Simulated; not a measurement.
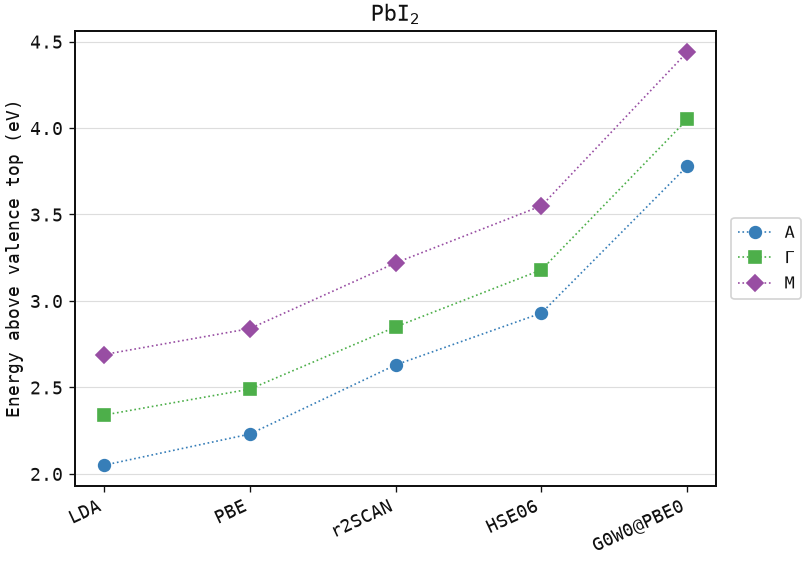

Lowest conduction level at each named k point, counted from the valence-band top at A, by several methods on one cell of CdI2-type PbI2, space group P-3m1 (No. 164), 3 atoms in the cell, relaxed with r2SCAN+rVV10; a = 4.564 Å, c = 7.047 Å (hexagonal axes). All runs are without spin-orbit coupling and carry no moments.

| method | program | A (eV) | Γ (eV) | M (eV) |
| --- | --- | --- | --- | --- |
| LDA | unnamed code | 2.05 | 2.34 | 2.69 |
| PBE | unnamed code | 2.23 | 2.49 | 2.84 |
| r2SCAN | unnamed code | 2.63 | 2.85 | 3.22 |
| HSE06 | unnamed code | 2.93 | 3.18 | 3.55 |
| G0W0@PBE0 | unnamed code | 3.78 | 4.05 | 4.44 |

### Estimate the G0W0@HSE06 values. It was run as: HSE06, built-in PAW set, 6×6×4 k mesh, 420 eV cutoff, fixed occupations, G0W0 with empty bands 941, screening cutoff 220 eV and frequency treatment contour deformation.

It starts from HSE06, whose row gives 2.93 eV at A. G0W0@HSE06 gives 3.59 eV at A, 3.85 eV at Γ and 4.24 eV at M, which is +0.66 eV from HSE06 at A.

### Does G0W0@HSE06 shift these levels rigidly from HSE06?

The shifts are +0.66 eV at A, +0.67 eV at Γ and +0.69 eV at M, and at points that aren't plotted +0.72 eV (H): over the named points that both runs hold, a spread of 0.06 eV on a mean of 0.69 eV, so one shift describes them well.

### How do the methods rank at A?

From low to high: LDA 2.05, PBE 2.23, r2SCAN 2.63, HSE06 2.93, G0W0@HSE06 3.59, G0W0@PBE0 3.78 eV.

Settings. LDA: built-in PAW set, 6×6×4 k mesh, 420 eV cutoff, fixed occupations. PBE: built-in PAW set, 6×6×4 k mesh, 420 eV cutoff, Fermi-Dirac smearing of 0.02 eV. r2SCAN: built-in PAW set, 6×6×4 k mesh, 500 eV cutoff, fixed occupations. HSE06: built-in PAW set, 6×6×4 k mesh, 420 eV cutoff, fixed occupations. G0W0@PBE0: PBE0, built-in PAW set, 6×6×4 k mesh, 420 eV cutoff, fixed occupations, G0W0 with empty bands 941, screening cutoff 220 eV and frequency treatment contour deformation.

These are six of the 11 methods that were run on this cell. Spin-orbit coupling is left out, which matters for Pb and I. The cell comes from a database of computed structures, and whether it is the stable form of this composition wasn't checked. LDA, r2SCAN, HSE06, G0W0@HSE06 and G0W0@PBE0: the PAW data sets were made with another functional. The GW values are at finite bands, cutoffs and mesh, short of the basis limit.

Run times: 6 timed runs behind this (inputs of 3 atoms) needed 2.2 s to 8.2 min of wall time each (median 73 s), on 2 to 4 threads of AMD EPYC 7R13 (Zen 3), plus one NVIDIA H100 GPU for 3 of the runs. For example: LDA single point, 2.2 s on 2 threads; PBE band structure, 4.3 s on 2 threads; r2SCAN single point, 4.8 s on 2 threads; HSE06 single point, 2.4 min on one NVIDIA H100 GPU, with 2 threads. Each time covers all that its run computed. The hosts were shared with other jobs. The program was a development build.
